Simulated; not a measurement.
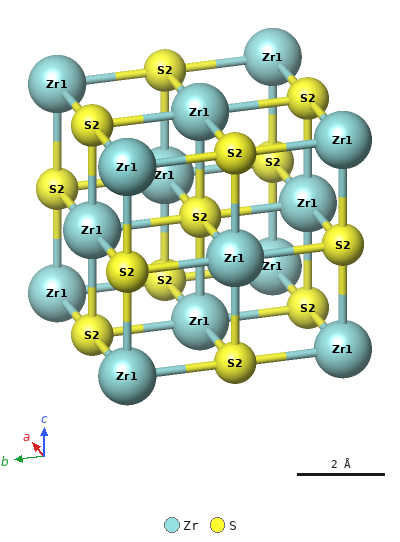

**Figure 1.** The structure of the first run (ball-and-stick view of the cell 4 times as large as that of the calculation, set on its symmetry axes, seen at an oblique angle; atoms are numbered from 1 in the order of the input). An atom can appear more than once, as a periodic image. Near neighbours in the periodic cell (some may lie outside the picture): Zr has 6 S at 2.62 Å; S has 6 Zr at 2.62 Å.

## ZrS: one change and its effect

System: ZrS (2 atoms in the cell).
Method of the first run: Kohn-Sham DFT of a periodic cell, PBE with D4, built-in PAW, no spin polarisation.

The structure derives from an entry of the Crystallography Open Database. Text and figures count atoms from 1; the logs count them from 0 in places.

### Input file, the first run
```yaml
crystal:
  lattice:
    - [0.0, 2.625, 2.625]
    - [2.625, 0.0, 2.625]
    - [2.625, 2.625, 0.0]
  atoms:
    - { symbol: Zr, position: [0.0, 0.0, 0.0] }
    - { symbol: S, position: [0.5, 0.5, 0.5] }
hamiltonian:
  xc: pbe
  pseudopotentials: { kind: paw }
  dispersion: d4
kpoints:
  mp_grid: { grid: [9, 9, 9] }
scf:
  occupations: { method: fermi_dirac, width: 0.05 }
output:
  forces: true
  stress: true
relax:
  f_tol: 0.01
  max_steps: 40
  cell: { stress_tol: 0.05 }
```

Launched with:
```bash
dft run input.yaml --threads 2 --pin off --max-ram 5632MiB --backend cpu --events-out ev --progress --plain --runs-dir out
```

Hardware: 2 threads of Intel Xeon (Granite Rapids), 16 GiB of memory available, shared host.

### Output, shortened to warnings, some set-up lines, iterations and results (the first run)
```
Basis set: ecut = 420 eV, 725 PW (Γ), exchange–correlation on 50×50×50 points (8 copies of the dense FFT grid, shifted against one another)
Symmetry: 48 space group operations
k-points: 35 of 729
Initial density: superposition of atomic densities (neutral atoms: chi_scale 0, normalization atom), corrected by the library's trained network
[...]
SCF iter   1: F=—  HF=-5089.341671 eV  |F-HF|=—  |Δ(HF+E_count)|=         —  Δρ=2.37e-3  dr2=1.08e-3  ethr=1.77e-3  ⟨swp⟩=5.3  Hψ=5695  notcnv=0
SCF iter   2: F=—  HF=-5089.339514 eV  |F-HF|=—  |Δ(HF+E_count)|=   2.16e-3  Δρ=1.44e-3  dr2=5.72e-4  ethr=5.99e-6  ⟨swp⟩=2.2  Hψ=1053  notcnv=0  defer=21
SCF iter   3: F=—  HF=-5089.339545 eV  |F-HF|=—  |Δ(HF+E_count)|=   3.09e-5  Δρ=4.17e-4  dr2=4.44e-5  ethr=3.18e-6  ⟨swp⟩=2.8  Hψ=833  notcnv=0  defer=21
SCF iter   4: F=—  HF=-5089.339582 eV  |F-HF|=—  |Δ(HF+E_count)|=   3.77e-5  Δρ=1.07e-4  dr2=2.73e-6  ethr=2.47e-7  ⟨swp⟩=1.8  Hψ=587  notcnv=0  defer=21
SCF iter   5: F=—  HF=-5089.339583 eV  |F-HF|=—  |Δ(HF+E_count)|=   6.22e-7  Δρ=2.04e-5  dr2=1.05e-7  ethr=1.52e-8  ⟨swp⟩=2.1  Hψ=855  notcnv=0  defer=21
[... 30 lines ...]
SCF iter   4: F=-5089.358753 eV  HF=-5089.358753 eV  |F-HF|=6.37e-12  |Δ(HF+E_count)|=  3.82e-11  Δρ=3.67e-7  dr2=1.42e-11  ethr=1.44e-12  ⟨swp⟩=3.0  Hψ=942  notcnv=0
SCF iter   5: F=-5089.358753 eV  HF=-5089.358753 eV  |F-HF|=0.00e0  |Δ(HF+E_count)|=  8.19e-12  Δρ=8.94e-8  dr2=7.10e-13  ethr=1.00e-12  ⟨swp⟩=1.0  Hψ=595  notcnv=0
SCF iter   6: F=-5089.358753 eV  HF=-5089.358753 eV  |F-HF|=9.09e-13  |Δ(HF+E_count)|=    0.00e0  Δρ=1.23e-8  dr2=1.04e-14  ethr=1.00e-12  ⟨swp⟩=3.0  Hψ=1961  notcnv=0
SCF 5 converged in 6 iterations: F = -5089.358753 eV  dr2 = 1.04e-14
relax step   5: F+E_penalty+E_count = -5089.35875323 eV  Δ(F+E_penalty+E_count) = +2.004e-4 eV  max|allowed force component| = 1.676e-30 eV/Å  Δτ_max = 0.0000 Å  P = -0.004 …
basis re-selected at this cell: Δ(F+E_penalty+E_count) = +2.004e-4 eV, ΔP = -0.002 GPa vs the last step (what re-selecting the basis moved, of the pressure what is left beyond the Pulay correction that the steps carried, after the strain that the cell walked since its last selection, with what the …
SCF converged after 6 iterations
Free energy (F): -5089.358753 eV
Harris-Foulkes:  -5089.358753 eV  (|F-HF|=9.09e-13)
Internal energy: -5089.347523 eV  (E = F + TS)
E sigma→0 (E₀):  -5089.353138 eV
Entropy (-TS):   -0.011230 eV (-5.615 meV/atom)
Fermi energy:    15.143741 eV
--- Per-component energies (eV) ---
  E_band       = -62.445526
  E_kinetic    = 446.364748
  E_local      = -678.258681  (includes V_loc(G=0)·N_el)
  E_nonlocal   = 107.720172
  E_hartree    = 214.716232
  E_xc         = -261.637101
  E_vxc        = -282.388571  (∫ρ·V_xc dr)
  E_paw        = -3554.460828  (= ΣΔE_a)
  E_vpaw       = -85.315685  (= ΣTr[D̂ρ^β])
  E_aug_tail   = 0.000027  (compensation charges beyond the density's cutoff)
  E_ewald      = -1363.111312
  E_disp       = -0.680779  (pairwise vdW)
  E_smearing   = -0.011230  (= −TS)
  E_closure    = 0.000000  (closes the sum)
  Σ components = -5089.358753   (vs F -5089.358753, Δ=0.00e0)
--- Forces (eV/Å), atoms counted from 1 ---
  atom   1  Zr    -0.00000000     0.00000000     0.00000000
  atom   2  S      0.00000000     0.00000000    -0.00000000
  max |Σ_I F_I| component: 2.17e-30 eV/Å
--- Stress (GPa, compression-positive) ---
       -0.003984       0.000000      -0.000000
        0.000000      -0.003984       0.000000
       -0.000000       0.000000      -0.003984
  P = ⅓ Tr σ = -0.0040 GPa (-0.040 kbar)
--- Relaxed structure (4 steps of the walk, 4 accepted, 1 SCFs on fresh bases) ---
  F+E_penalty+E_count = -5089.35875323 eV   max|allowed force component| = 1.676e-30 eV/Å   (the final SCF, on the basis selected at the relaxed cell)
  cell:  # Å, volume = 34.9065 Å³
    - [1.1783047850093337e-34, 2.593934235512422, 2.593934235512422]
    - [2.593934235512422, 1.448996419452455e-34, 2.593934235512422]
    - [2.593934235512422, 2.593934235512422, -1.0970972908328318e-33]
  atoms:
    - { symbol: Zr, position: [-1.681367411766174e-35, 1.2228126631025637e-35, 4.1269927379719093e-35] }
    - { symbol: S, position: [0.5, 0.5, 0.5] }
```

The second run used a changed input.

### The two runs side by side

| quantity | the first run | the second run |
| --- | --- | --- |
| outcome | converged | converged |
| free energy per atom (eV) | −2544.6794 | −2544.8572 |
| energy per atom, smearing taken to zero (eV) | −2544.6766 | −2544.8545 |
| pressure (GPa) | 0.00 | −0.01 |
| volume per atom (Å³) | 17.45 | 17.25 |
| largest force (eV/Å) | 0.000 | 0.000 |
| SCF iterations | 30 | 30 |
| irreducible k-points | 35 | 35 |
| wall time (shared host) | 2 s | 1.8 s |

Which change of the input explains these differences?

The change (lines with − go, lines with + come):
```diff
-  dispersion: d4
+  dispersion: d3bj
```

The total energies belong to different models, so their difference says nothing on which is more stable or more accurate. The volume per atom goes from 17.45 to 17.25 Å³. The number of SCF iterations is the same.

### Output, shortened to warnings, some set-up lines, iterations and results (the second run)
```
Basis set: ecut = 420 eV, 725 PW (Γ), exchange–correlation on 50×50×50 points (8 copies of the dense FFT grid, shifted against one another)
Symmetry: 48 space group operations
k-points: 35 of 729
Initial density: superposition of atomic densities (neutral atoms: chi_scale 0, normalization atom), corrected by the library's trained network
[...]
SCF iter   1: F=—  HF=-5089.682265 eV  |F-HF|=—  |Δ(HF+E_count)|=         —  Δρ=2.37e-3  dr2=1.08e-3  ethr=1.77e-3  ⟨swp⟩=5.3  Hψ=5695  notcnv=0
SCF iter   2: F=—  HF=-5089.680108 eV  |F-HF|=—  |Δ(HF+E_count)|=   2.16e-3  Δρ=1.44e-3  dr2=5.72e-4  ethr=5.99e-6  ⟨swp⟩=2.2  Hψ=1053  notcnv=0  defer=21
SCF iter   3: F=—  HF=-5089.680139 eV  |F-HF|=—  |Δ(HF+E_count)|=   3.09e-5  Δρ=4.17e-4  dr2=4.44e-5  ethr=3.18e-6  ⟨swp⟩=2.8  Hψ=833  notcnv=0  defer=21
SCF iter   4: F=—  HF=-5089.680177 eV  |F-HF|=—  |Δ(HF+E_count)|=   3.77e-5  Δρ=1.07e-4  dr2=2.73e-6  ethr=2.47e-7  ⟨swp⟩=1.8  Hψ=587  notcnv=0  defer=21
SCF iter   5: F=—  HF=-5089.680177 eV  |F-HF|=—  |Δ(HF+E_count)|=   6.22e-7  Δρ=2.04e-5  dr2=1.05e-7  ethr=1.52e-8  ⟨swp⟩=2.1  Hψ=855  notcnv=0  defer=21
[... 30 lines ...]
SCF iter   4: F=—  HF=-5089.714448 eV  |F-HF|=—  |Δ(HF+E_count)|=  1.05e-10  Δρ=5.90e-7  dr2=2.85e-11  ethr=2.37e-12  ⟨swp⟩=2.8  Hψ=883  notcnv=0
SCF iter   5: F=-5089.714448 eV  HF=-5089.714448 eV  |F-HF|=2.73e-12  |Δ(HF+E_count)|=  1.27e-11  Δρ=1.44e-7  dr2=1.19e-12  ethr=1.00e-12  ⟨swp⟩=1.0  Hψ=595  notcnv=0
SCF iter   6: F=-5089.714448 eV  HF=-5089.714448 eV  |F-HF|=1.82e-12  |Δ(HF+E_count)|=  2.73e-12  Δρ=2.10e-8  dr2=2.15e-14  ethr=1.00e-12  ⟨swp⟩=3.1  Hψ=1989  notcnv=0
SCF 5 converged in 6 iterations: F = -5089.714448 eV  dr2 = 2.15e-14
relax step   5: F+E_penalty+E_count = -5089.71444780 eV  Δ(F+E_penalty+E_count) = +2.639e-4 eV  max|allowed force component| = 1.157e-29 eV/Å  Δτ_max = 0.0000 Å  P = -0.008 …
basis re-selected at this cell: Δ(F+E_penalty+E_count) = +2.639e-4 eV, ΔP = -0.002 GPa vs the last step (what re-selecting the basis moved, of the pressure what is left beyond the Pulay correction that the steps carried, after the strain that the cell walked since its last selection, with what the …
SCF converged after 6 iterations
Free energy (F): -5089.714448 eV
Harris-Foulkes:  -5089.714448 eV  (|F-HF|=1.82e-12)
Internal energy: -5089.703442 eV  (E = F + TS)
E sigma→0 (E₀):  -5089.708945 eV
Entropy (-TS):   -0.011006 eV (-5.503 meV/atom)
Fermi energy:    15.342768 eV
--- Per-component energies (eV) ---
  E_band       = -58.967294
  E_kinetic    = 447.087399
  E_local      = -671.363416  (includes V_loc(G=0)·N_el)
  E_nonlocal   = 107.720619
  E_hartree    = 212.837558
  E_xc         = -261.904712
  E_vxc        = -282.748031  (∫ρ·V_xc dr)
  E_paw        = -3554.485764  (= ΣΔE_a)
  E_vpaw       = -85.339009  (= ΣTr[D̂ρ^β])
  E_aug_tail   = 0.000028  (compensation charges beyond the density's cutoff)
  E_ewald      = -1368.548019
  E_disp       = -1.047136  (pairwise vdW)
  E_smearing   = -0.011006  (= −TS)
  E_closure    = 0.000000  (closes the sum)
  Σ components = -5089.714448   (vs F -5089.714448, Δ=0.00e0)
--- Forces (eV/Å), atoms counted from 1 ---
  atom   1  Zr    -0.00000000     0.00000000    -0.00000000
  atom   2  S      0.00000000    -0.00000000     0.00000000
  max |Σ_I F_I| component: 1.37e-29 eV/Å
--- Stress (GPa, compression-positive) ---
       -0.007755       0.000000      -0.000000
        0.000000      -0.007755       0.000000
       -0.000000       0.000000      -0.007755
  P = ⅓ Tr σ = -0.0078 GPa (-0.078 kbar)
--- Relaxed structure (4 steps of the walk, 4 accepted, 1 SCFs on fresh bases) ---
  F+E_penalty+E_count = -5089.71444780 eV   max|allowed force component| = 1.157e-29 eV/Å   (the final SCF, on the basis selected at the relaxed cell)
  cell:  # Å, volume = 34.4922 Å³
    - [1.117797239995874e-33, 2.583629547881974, 2.583629547881974]
    - [2.583629547881974, 1.4967655318690405e-34, 2.583629547881974]
    - [2.583629547881974, 2.583629547881974, 1.0190744065791177e-34]
  atoms:
    - { symbol: Zr, position: [-4.5855474866347615e-36, 3.05703165775584e-36, 5.502656983963334e-35] }
    - { symbol: S, position: [0.49999999999999994, 0.49999999999999994, 0.49999999999999994] }
```
